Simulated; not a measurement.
System: Co3Sn2.

Input

```
crystal:
  lattice:
    - [4.1631420235, 0.0, 0.0]
    - [-2.0815710118, 3.6053867519, 0.0]
    - [0.0, 0.0, 4.9931273407]
  atoms:
    - { symbol: Co, position: [0.0, 0.0, 0.7461013611], spin: 1.13 }
    - { symbol: Co, position: [0.0, 0.0, 0.2538986389], spin: 1.13 }
    - { symbol: Co, position: [0.6666666667, 0.3333333333, 0.0], spin: 0.49 }
    - { symbol: Sn, position: [0.6666666667, 0.3333333333, 0.5] }
    - { symbol: Sn, position: [0.3333333333, 0.6666666667, 0.0] }
basis:
  ecutwfc: 420
kpoints:
  mp_grid: { grid: [12, 12, 10] }
hamiltonian:
  xc: pbesol
scf:
  occupations: { method: gaussian, width: 0.15 }
output:
  forces: true
  stress: true
  eigenvalues: true
  populations: true
  write_density: true
  write_potential: true
  elf: true
  volumetric_format: npy
magnetization:
  spin_polarized: true
```

Launched as:

```sh
dft run input.yaml --threads 2 --pin off --max-ram 5120MiB --backend cpu --events-out ev --progress --plain --runs-dir out
```

Below, planes, directions and counts refer to the conventional cell (a = 4.16 Å, b = 4.16 Å, c = 4.99 Å, α = 90.00°, β = 90.00°, γ = 120.00°).

Space group P-6m2; a cell that goes back to a database of computed crystals (as listed there, or changed since), not necessarily the ambient phase; spin-polarised.

Theory: DFT PBEsol, scalar-relativistic, plane waves, PAW.

**Predict the valence pseudo-density, electron localisation function and spin density between the atoms.**

Co–Sn (2.50 Å): ρ at the midpoint is about 0.4 e/Å³; the ELF is about 0.35 at the midpoint.
The largest spin moments sit on Co: +1.0 μB (×2) and +0.5 μB in one cell of 5 atoms: parallel main moments (a ferromagnetic arrangement) in this solution. The cell of the calculation (5 atoms) carries 2.4 μB of net spin moment.

**Metal or insulator at this level of theory?**

It is gapless in this calculation (a metal or semimetal).

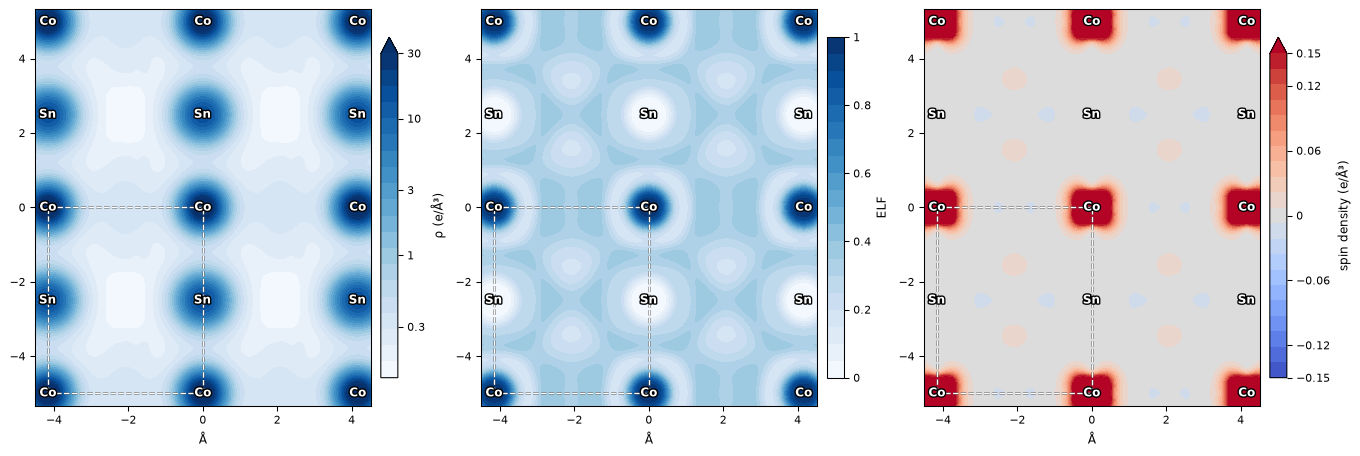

Computed valence pseudo-density, electron localisation function and spin density on the (100) plane of the conventional cell, in this order. 
